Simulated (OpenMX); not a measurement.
**A series of single points on Li₂O**

System: Li₂O (Fm-3m, 3 atoms in the cell).
Method: Kohn-Sham DFT of a periodic cell, PBE, OpenMX 2013 PBE set, no spin polarisation (OpenMX 3.8.5).

The 7 runs differ only in the geometry, by an even scaling of the cell at fixed fractional positions. The structure derives from a Materials Project entry.

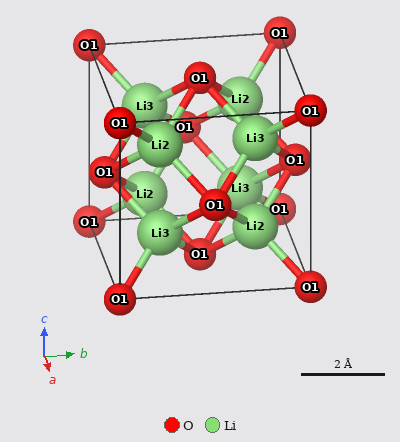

Figure 1. The structure of run 4 (ball-and-stick view of the cell 4 times as large as that of the calculation, set on its symmetry axes, seen at an oblique angle; atoms are numbered from 1 in the order of the input).

**Input of run 4**
```
System.CurrrentDirectory             ./
System.Name                          Li2O
DATA.PATH                            ./DFT_DATA13
level.of.stdout                      1
level.of.fileout                     0
Species.Number                       2
<Definition.of.Atomic.Species
  O   O6.0-s2p2d1            O_PBE13
  Li  Li8.0-s3p2             Li_PBE13
Definition.of.Atomic.Species>

Atoms.Number                         3
Atoms.SpeciesAndCoordinates.Unit     FRAC
<Atoms.SpeciesAndCoordinates
    1  O     0.0000000000    0.0000000000    0.0000000000   3.000  3.000
    2  Li    0.2500000000    0.2500000000    0.2500000000   1.500  1.500
    3  Li    0.7500000000    0.7500000000    0.7500000000   1.500  1.500
Atoms.SpeciesAndCoordinates>

Atoms.UnitVectors.Unit               Ang
<Atoms.UnitVectors
     0.0000000000    2.3268543819    2.3268543819
     2.3268543819    0.0000000000    2.3268543819
     2.3268543819    2.3268543819    0.0000000000
Atoms.UnitVectors>

scf.XcType                           GGA-PBE
scf.SpinPolarization                 off
scf.ElectronicTemperature            580.226
scf.energycutoff                     400.0
scf.maxIter                          100
scf.EigenvalueSolver                 band
scf.Kgrid                            11 11 11
scf.Mixing.Type                      rmm-diisk
scf.Init.Mixing.Weight               0.05
scf.Min.Mixing.Weight                0.001
scf.Max.Mixing.Weight                0.3
scf.Mixing.History                   25
scf.Mixing.StartPulay                8
scf.criterion                        1.0e-8
scf.stress.tensor                    on
MD.Type                              nomd
```

Command:
```bash
openmx Li2O.dat -nt 1 > Li2O.std
```

Lattice vectors (Å) and fractional positions of run 4:
```
   0.000000    2.326854    2.326854
   2.326854    0.000000    2.326854
   2.326854    2.326854    0.000000
O   0.000000  0.000000  0.000000
Li  0.250000  0.250000  0.250000
Li  0.750000  0.750000  0.750000
```

Run 3 has the same physical settings and fractional positions; its lattice vectors (Å) are:
```
   0.000000    2.311237    2.311237
   2.311237    0.000000    2.311237
   2.311237    2.311237    0.000000
```

**Results, with one run withheld**

```csv
run,volume per atom (Å³),"free energy per atom, from the lowest run given (meV)",gap on the mesh (eV)
1,7.895,6.46,5.28
2,8.063,2.31,5.21
3,8.231,?,?
4,8.399,0.00,5.09
5,8.567,1.58,4.92
6,8.735,4.89,4.76
7,8.903,9.78,4.60
```

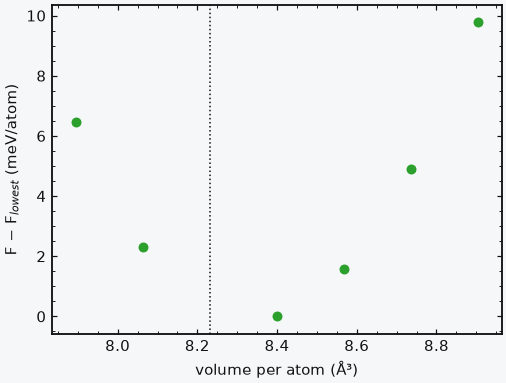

Figure 2. Free energy per atom of the runs given; the dotted line marks run 3.

Estimate the energy of run 3 from the others.

A cubic polynomial in V^(−2/3) (the Birch–Murnaghan form), fitted to the 6 runs given, misses them by at most 0.01 meV per atom. With x = V^(−2/3) − 0.24172 Å⁻², it reads F = 0.065 − 273.94 x + 88033 x² − 3.6593e+05 x³ (meV per atom). At run 3 it gives 0.20 meV per atom, and the run itself gives 0.23. The fit has its minimum at 8.333 Å³ per atom, where V d²F/dV² gives 87.3 GPa: the bulk modulus at this level, since symmetry fixes the shape and the positions. The gap on the mesh goes, without turning, from 5.28 eV in run 1 to 4.60 eV in run 7; run 3 has 5.15 eV. These are gaps of this functional on this mesh, which can miss the band edges; they aren't the measured gap.

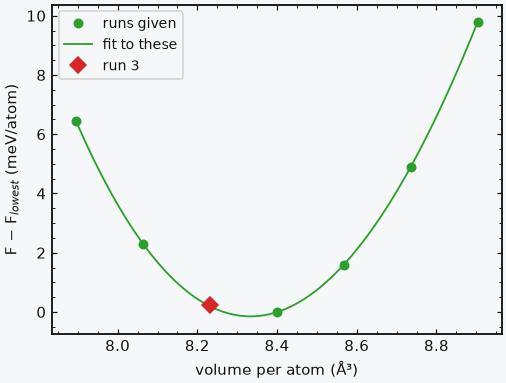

Figure 3. The fit and the withheld run.

**Some lines of the output (run 3)**
```
[...]
  Cell_Volume =    166.632685910231 (Bohr^3)
        Total energy (Hartree) at MD = 1
   kloop=0
   kloop=1
   kloop=665
```

Notes: With a small basis of atomic orbitals these values can differ much from converged plane-wave results.

Time and hardware: 7 timed runs behind this (PBE single point; inputs of 3 atoms) took 2.4 to 3 min of wall time each (median 2.6 min), on one thread of Arm Neoverse V1. The hosts were shared with other jobs.
